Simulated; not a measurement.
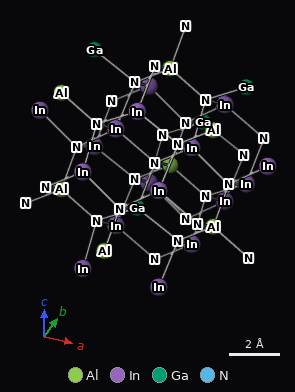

Solid Al$_{2}$In$_{5}$GaN$_{8}$ (set up in I-4m2), before the relaxation. Style: ball-and-stick. Shown: the atoms within 5.8 Å of the atom that moves most (axes of the conventional cell (2 times the calculation's cell)), from a free direction. Lengths and directions refer to the drawn axes.

Case: 5 of 6 Ga sites taken by In, cell and atoms relaxed.

The calculation used DFT PBEsol, scalar-relativistic, plane waves, PAW.

Input file:
```yaml
crystal:
  lattice:
    - [-4.7668487455, 4.7668487455, 0.0]
    - [0.0, 4.7668487455, -4.7668487455]
    - [-4.7668487455, 0.0, -4.7668487455]
  atoms:
    - { symbol: Al, position: [0.5, 0.5, 0.5] }
    - { symbol: Al, position: [0.0, 0.0, 0.0] }
    - { symbol: In, position: [0.0, 0.5, 0.5] }
    - { symbol: In, position: [0.5, 0.0, 0.0] }
    - { symbol: In, position: [0.5, 0.5, 0.0] }
    - { symbol: In, position: [0.0, 0.0, 0.5] }
    - { symbol: Ga, position: [0.5, 0.0, 0.5] }
    - { symbol: In, position: [0.0, 0.5, 0.0] }
    - { symbol: "N", position: [0.6160420348, 0.1518738956, 0.6160420348] }
    - { symbol: "N", position: [0.1160420348, 0.6518738956, 0.1160420348] }
    - { symbol: "N", position: [0.6160420348, 0.6160420348, 0.6160420348] }
    - { symbol: "N", position: [0.1160420348, 0.1160420348, 0.1160420348] }
    - { symbol: "N", position: [0.1518738956, 0.6160420348, 0.6160420348] }
    - { symbol: "N", position: [0.6518738956, 0.1160420348, 0.1160420348] }
    - { symbol: "N", position: [0.6160420348, 0.6160420348, 0.1518738956] }
    - { symbol: "N", position: [0.1160420348, 0.1160420348, 0.6518738956] }
basis:
  ecutwfc: 420
kpoints:
  mp_grid: { grid: [8, 8, 8] }
hamiltonian:
  xc: pbesol
scf:
  occupations: { method: gaussian, width: 0.01 }
output:
  forces: true
  stress: true
  eigenvalues: true
relax:
  adjacent_minimum: "off"
  f_tol: 0.015
  max_steps: 60
  cell: { stress_tol: 0.15 }
```

Launched with:
```bash
dft run input.yaml --threads 2 --pin off --max-ram 5120MiB --backend cpu --events-out ev --progress --plain --runs-dir out
```

Question: Predict the outcome.

Answer: The energy falls by 0.439 eV per cell of the calculation in 5 accepted moves (6 points after the start). Largest force component: 1.2 eV/Å at the start, 0.0057 eV/Å at the end. Pressure: 1.34 GPa at the start and 0.01 GPa at the end. The SCF was repeated once at an unchanged geometry on a basis and grid sized afresh for the cell, which shifted the energy by 1.0 meV per cell of the calculation at most. The largest moves relative to the cell, 0.12 Å, are those of N9, N11, N14 and N16. N11 goes along [0 −3 −2]. Largest moves by element: N 0.12 Å, Al 0.01 Å. In and Ga stay in place. Cell: a = b 6.741 → 6.731 Å (−0.2 %), c 9.534 → 9.577 Å (+0.5 %). Volume +0.2 %. Near-neighbour distances that change, for instance: Ga7–N11 2.118 → 2.005 Å, In3–N11 2.118 → 2.164 Å, Al1–N11 1.916 → 1.948 Å, Al1–N13 1.916 → 1.891 Å. Among the angles between lasting bonds that change: N11–In5–N14 105.8° → 111.8°, N14–Al2–N16 109.5° → 115.3°, In3–N16–In6 105.4° → 101.9°. The space group stays I-4m2 (No. 119). Cost: 6.4 min on 2 threads of Oxide Virtual Turin-like Processor (Zen 5), with other jobs on the host, peak memory 1.1 GiB.

After the run, drawn alike:

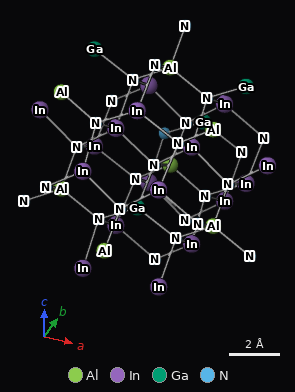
